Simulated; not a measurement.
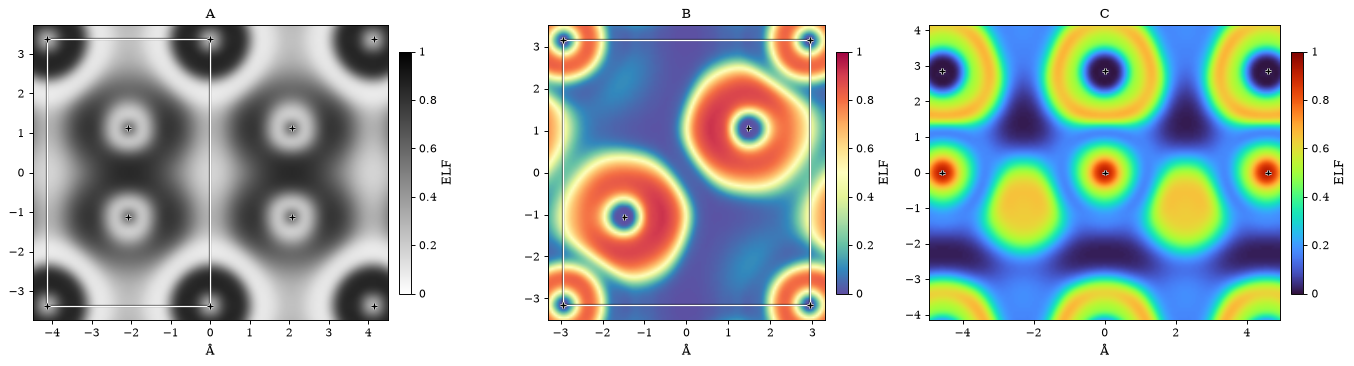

The ELF of 3 systems, each on a plane through atoms (crosses mark nuclei in the plane).

Theory: DFT, PBEsol, PAW with the program's default frozen-core files, scalar-relativistic.

System 1: CdTe, the (010) plane of the conventional cell. Space group P6₃mc; a structure from a database of computed crystals, not necessarily the ambient phase; changed on purpose from its base cell (equal xx and yy strain of -1 %, PAW files).

```xyz
4
Lattice="4.5869 0.0000 0.0000 -2.2935 3.9724 0.0000 0.0000 0.0000 7.6024" Properties=species:S:1:pos:R:3 pbc="T T T"
Cd    0.0000    2.6483    0.0027
Cd    2.2935    1.3241    3.8040
Te    0.0000    2.6483    2.8482
Te    2.2935    1.3241    6.6494
```

System 2: YSi$_{2}$, the (110) plane of the conventional cell. Space group P6/mmm; changed on purpose from its base cell (equal xx and yy strain of +2 %, PAW files); computed pressure about 4 GPa in this cell; computed without spin polarisation.

```yaml
crystal:
  lattice:
    - [3.90660, 0.00000, 0.00000]
    - [-1.95330, 3.38322, 0.00000]
    - [0.00000, 0.00000, 4.14000]
  atoms:
    - { symbol: Y, position: [0.00000, 0.00000, 0.00000] }
    - { symbol: Si, position: [0.33333, 0.66667, 0.50000] }
    - { symbol: Si, position: [0.66667, 0.33333, 0.50000] }
```

System 3: ZrS$_{2}$, the (110) plane of the conventional cell. Space group P-3m1; not relaxed (largest force 0.3 eV/Å); computed pressure about −2 GPa in this cell.

```
Zr S
1.0
     3.65404    0.00000    0.00000
    -1.82702    3.16449    0.00000
     0.00000    0.00000    5.88874
Zr S
1 2
Direct
  0.00000 0.00000 0.00000
  0.33333 0.66667 0.24920
  0.66667 0.33333 0.75080
```

**Which map belongs to which system?**

Panel A is system 2, YSi$_{2}$: the plane holds Y and Si. Si–Si (2.26 Å): the ELF peaks at about 0.85 between the atoms. Panel B is system 3, ZrS$_{2}$: the plane holds Zr and S. Zr–S (2.57 Å): the ELF peaks at about 0.85 in the valence shell of S, 0.8 Å from its nucleus, and is about 0.40 at the midpoint. Panel C is system 1, CdTe: the plane holds Cd and Te. Cd–Te (2.85 Å): the ELF is about 0.50 at the midpoint and 0.15 at its lowest between the atoms.

Run times: 3 timed runs behind this (inputs of 3 to 4 atoms) took 4.7 to 16 s of wall time each, on one thread of Arm Neoverse V1 or Intel Xeon Platinum 8375C (Ice Lake). Launch command of the longest: `dft run input.yaml --threads 1 --pin off --max-ram 6144MiB --backend cpu --events-out ev --progress --plain --runs-dir out`. The hosts were shared, and the program was a development build.
